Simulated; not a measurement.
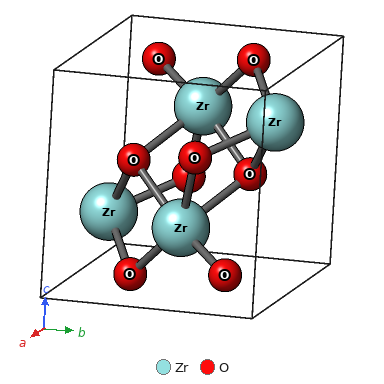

System: Nb on Zr in ZrO₂. The picture shows the cell.

Starting cell:
```xyz
12
Lattice="5.1282 0.0000 -0.0074 0.0000 5.2113 0.0000 -0.8770 0.0000 5.2223" Properties=species:S:1:pos:R:3 pbc="T T T"
Zr    3.0133    4.9862    4.1234
Zr    3.4518    2.8308    1.5123
Zr    0.7994    2.3805    3.7026
Zr    1.2379    0.2251    1.0915
O    -0.3788    0.8515    4.3930
O     0.0597    1.7541    1.7819
O     2.8099    1.3430    0.1019
O     1.8798    3.9486    2.5018
O     2.3714    1.2627    2.7131
O     1.4413    3.8683    5.1130
O     4.1915    3.4572    3.4330
O     4.6300    4.3598    0.8219
```

Method: plane-wave DFT with PAW datasets, no spin-orbit coupling: charge states of a defect in a supercell, each relaxed, energies with the Fermi level at the host's valence band top, point-charge and alignment terms added, levels over that top; states with a carrier in a band of the host get no energy and no level, and a charge is named only where none of them lies lower; host gap over the whole zone. Level: PBEsol.

```csv
setting,value
host atoms in supercell,24
wave cutoff,420 eV
k mesh,2×2×2
k shift,"(0.5, 0.5, 0.5) (mesh steps)"
xc grid,2
gaussian smearing,0.02 eV
start displacement,0 Å
electrons started on,no chosen atoms
host gap,3.588 eV
```

Describe the result: the formation energy of each charge state against the Fermi level.

The stable charge changes at 3.07 eV (+1/0) above the valence band top. Of the charges run, the lowest is +1 at the valence band top, +1 at mid-gap and 0 at the conduction band bottom, 3.59 eV higher. With the Fermi level at mid-gap the formation energy is 2.0 eV against the elements' standard states.

```json
{"charge": "+1", "formation energy with the Fermi level at the valence band top (eV)": "0.17"}
{"charge": "0", "formation energy with the Fermi level at the valence band top (eV)": "3.24"}
```

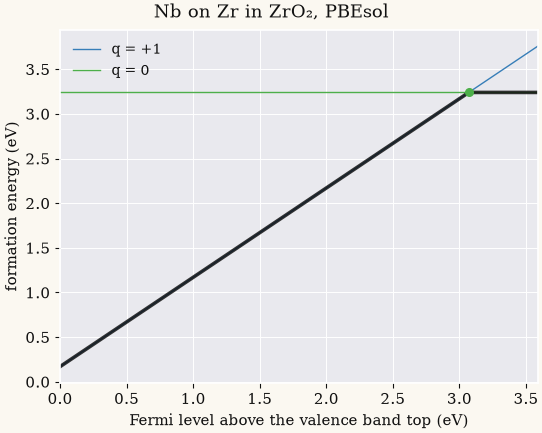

The thick line follows the lowest charge state; the axis spans the host's computed gap.

Caveats: small supercell.

Wall time of the runs with 24 atoms in the input: PBEsol single point, 1.1 s; PBEsol relaxation (2 runs), 13 to 28 s each. They ran on 8 threads of Intel Xeon Platinum 8581C (Emerald Rapids). Launch command: `dft run input.yaml --threads 8 --pin off --max-ram 16384MiB --backend cpu --events-out ev --progress --plain --runs-dir out`. The times give a sense of scale, and aren't a controlled comparison. The machines were shared, so the times are rough. The program was a development build.
